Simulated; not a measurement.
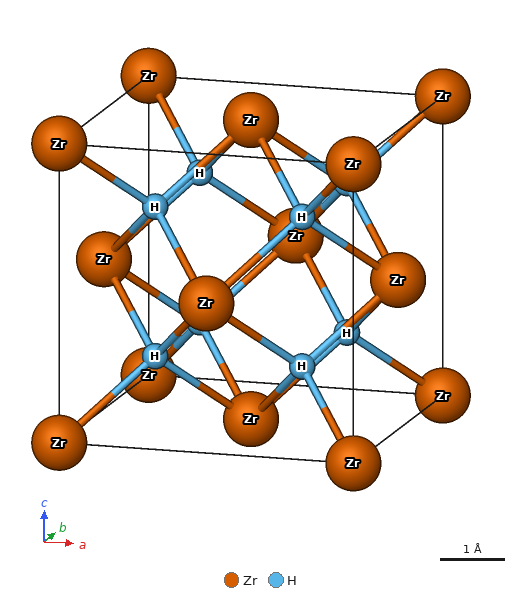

This is a symmetric starting cell of ZrH2. The picture is a ball-and-stick view of the conventional cell (4 times the calculation's cell), seen slightly off an axis. Lengths and directions refer to the drawn axes.

Level of theory: DFT PBEsol, scalar-relativistic, plane waves, PAW. Set-up: plane-wave cutoff 420 eV; k-point mesh 16 × 16 × 16; occupations gaussian; smearing width 0.1 eV; no spin polarisation.

Change: All lengths are scaled by +4.7 % (volume +14.7 %), the atoms keeping their fractional coordinates. No relaxation follows. The starting cell wasn't computed here and needn't be at equilibrium, so the pressure needn't be due to the change alone.

> Predict the response.

The pressure is −17.4 GPa (not all of it need come from the change, since the unchanged cell can be under pressure at this level too). All forces vanish by symmetry. Some distances before and after: H–Zr 2.086 → 2.184 Å. The space group stays Fm-3m (No. 225).

Drawn alike, the variant:

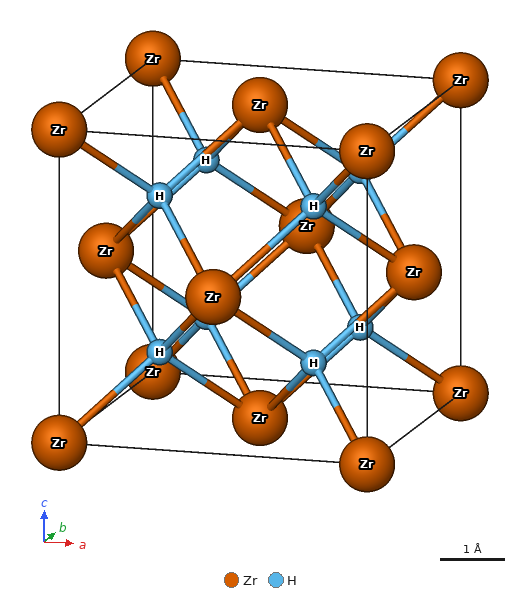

Timing: the PBEsol single point behind this (3 atoms in its input) took 1.5 s of wall time on one thread (processor not recorded). The program was a development build.
